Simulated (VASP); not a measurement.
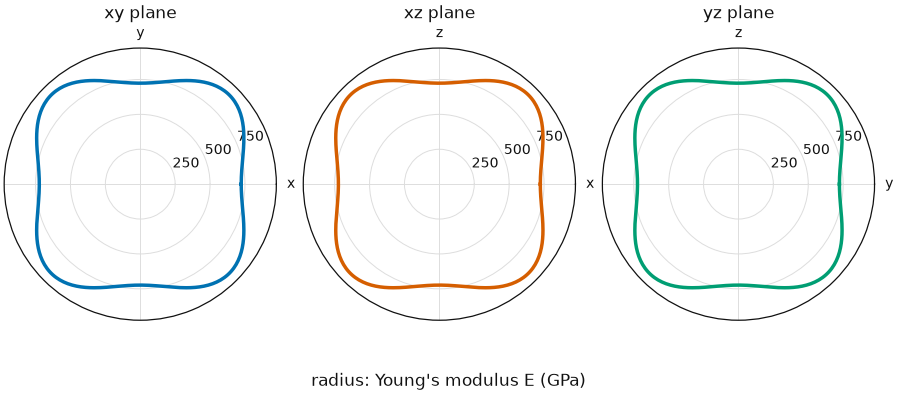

The plot gives the computed Young's modulus as a function of direction in the xy, xz and yz planes.

Computed with VASP 6.6.1: plane-wave DFT, no spin polarisation; elastic constants in Voigt order on the axes of the given cell. Level: PBEsol.

### For which of these solids was it computed?
A. Si₂W, I4/mmm (No. 139), 13.4 Å³/atom
B. BN, F-43m (No. 216), 5.9 Å³/atom
C. KF, Fm-3m (No. 225), 18.7 Å³/atom

B, BN: E along x, y, z: 723, 723, 723 GPa. The others give: Si₂W, E along x, y, z: 399, 399, 526 GPa; KF, E along x, y, z: 66.4, 66.4, 66.4 GPa.

Cost: 3 timed runs behind this (inputs of 2 to 3 atoms) took 52 s to 22 min of wall time each, on 1 to 4 MPI ranks of Intel Xeon 6975P-C (Granite Rapids) or Intel Xeon Platinum 8488C (Sapphire Rapids). The hosts were shared with other jobs.
